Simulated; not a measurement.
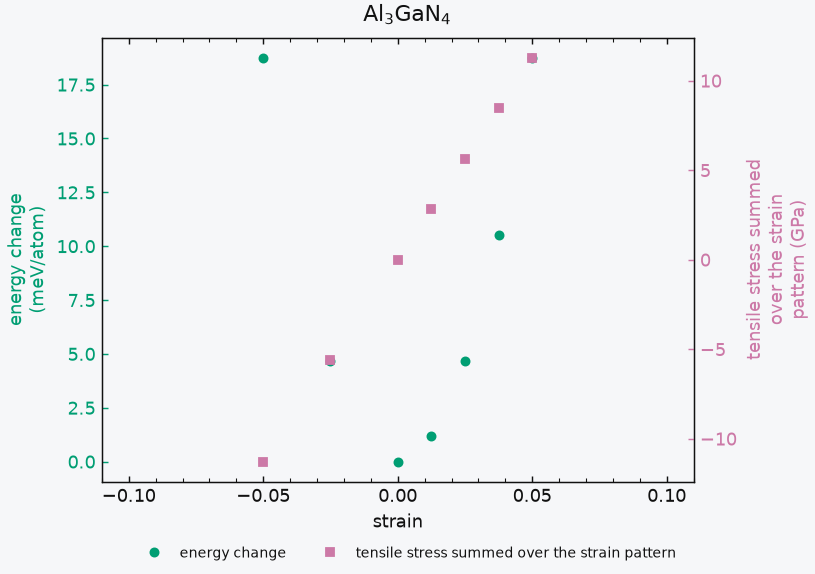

The figure shows the energy change and tensile stress summed over the strain pattern against strain for Al₃GaN₄, space group P-43m (No. 215).

Starting cell:
```
CELL_PARAMETERS angstrom
4.40124 0.00000 0.00000
0.00000 4.40124 0.00000
0.00000 0.00000 4.40124
ATOMIC_POSITIONS crystal
Al 0.50000 0.50000 0.00000
Al 0.50000 0.00000 0.50000
Al 0.00000 0.50000 0.50000
Ga 0.00000 0.00000 0.00000
N 0.74446 0.74446 0.25554
N 0.74446 0.25554 0.74446
N 0.25554 0.74446 0.74446
N 0.25554 0.25554 0.25554
```

How it was computed, with an electronic-structure code: homogeneous strain of a crystal along one Voigt pattern with engineering shear, fractional coordinates fixed, by plane-wave density functional theory with PAW datasets, free energies less that of the undisturbed cell; scalar-relativistic. Level: r2SCAN, no spin polarisation.

wave cutoff 500 eV; k mesh 6×6×6; occupations Gaussian; smearing width 0.05 eV; k shift (0, 0, 0) (mesh steps); start relaxed; strain pattern (0, 0, 0, 0, 1, 0) (xx yy zz yz xz xy with engineering shear).

The points at strain −0.075, −0.025, 0.05 and 0.1 follow from computed ones by symmetry.

The points at strain −0.1000, −0.0750, 0.0625, 0.0750, 0.0875 and 0.1000 are left out of the plot. What values does the calculation give there?

```json
{"strain": "-0.1000", "energy change (meV/atom)": "75.52", "tensile stress summed over the strain pattern (GPa)": "-22.8"}
{"strain": "-0.0750", "energy change (meV/atom)": "42.31", "tensile stress summed over the strain pattern (GPa)": "-17.0"}
{"strain": "0.0625", "energy change (meV/atom)": "29.33", "tensile stress summed over the strain pattern (GPa)": "14.1"}
{"strain": "0.0750", "energy change (meV/atom)": "42.31", "tensile stress summed over the strain pattern (GPa)": "17.0"}
{"strain": "0.0875", "energy change (meV/atom)": "57.70", "tensile stress summed over the strain pattern (GPa)": "19.9"}
{"strain": "0.1000", "energy change (meV/atom)": "75.52", "tensile stress summed over the strain pattern (GPa)": "22.8"}
```

Cost: 9 of the runs behind this (r2SCAN single point; inputs of 8 atoms) took 11 to 23 s of wall time each (median 15 s), on 2 threads of Intel Xeon Platinum 8259CL (Skylake/Cascade Lake). Launch command: `dft run input.yaml --threads 2 --pin off --max-ram 5120MiB --backend cpu --events-out ev --progress --plain --runs-dir out`. The hosts were shared, and the program was a development build.
